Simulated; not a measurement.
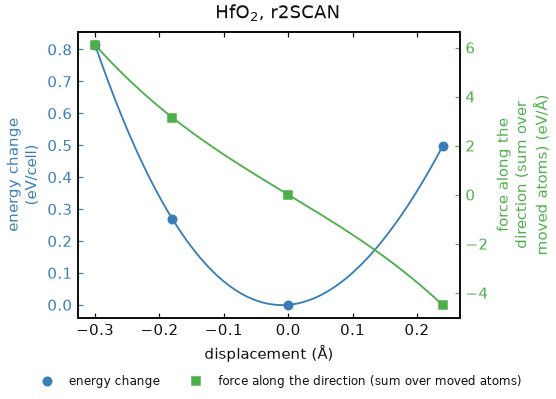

The figure shows the energy change and force along the direction (sum over moved atoms) against displacement for HfO₂, space group Fm-3m (No. 225).

Structure:
```
CELL_PARAMETERS angstrom
5.05832 0.00000 0.00000
0.00000 -5.05832 0.00000
0.00000 0.00000 -5.05832
ATOMIC_POSITIONS crystal
Hf 0.00000 0.00000 0.00000
Hf 0.50000 0.50000 0.00000
Hf 0.50000 0.00000 0.50000
Hf 0.00000 0.50000 0.50000
O 0.25000 0.25000 0.25000
O 0.75000 0.75000 0.25000
O 0.75000 0.25000 0.75000
O 0.25000 0.75000 0.75000
O 0.75000 0.75000 0.75000
O 0.25000 0.25000 0.75000
O 0.25000 0.75000 0.25000
O 0.75000 0.25000 0.25000
```

Computed with an electronic-structure code: one atom of a crystal moved along a line, all else fixed, by plane-wave density functional theory with PAW datasets, free energies less that of the undisturbed cell; scalar-relativistic. Level: r2SCAN, no spin polarisation.

- wave cutoff: 500 eV
- k mesh: 6×6×6
- occupations: Gaussian
- smearing width: 0.05 eV
- k shift: (0, 0, 0) (mesh steps)
- start: relaxed
- moved atom: 1
- direction: (−0.7071, 0.7071, 0) (Cartesian unit vector)

Is the starting structure at a minimum along this coordinate?

Yes: the energy rises on both sides of the starting structure, which is therefore a minimum along this path.

Read off the course of the force along the direction (sum over moved atoms).

It falls from 6.1 eV/Å at displacement −0.30 Å to −4.5 eV/Å at 0.24 Å, and changes sign near 0.00 Å.

The computed values:

```csv
displacement (Å),energy change (eV/cell),force along the direction (sum over moved atoms) (eV/Å)
-0.30,0.8144,6.1
-0.18,0.2691,3.1
0.00,0.0000,0.0
0.24,0.4974,-4.5
```

Timing: 4 of the runs behind this (r2SCAN single point; inputs of 12 atoms) took 53 s to 2.9 min of wall time each, on one thread of Intel Xeon Platinum 8259CL (Skylake/Cascade Lake). Launch command: `dft run input.yaml --threads 1 --pin off --max-ram 2560MiB --backend cpu --events-out ev --progress --plain --runs-dir out`. The hosts were shared, so the times are rough. The program was a development build.
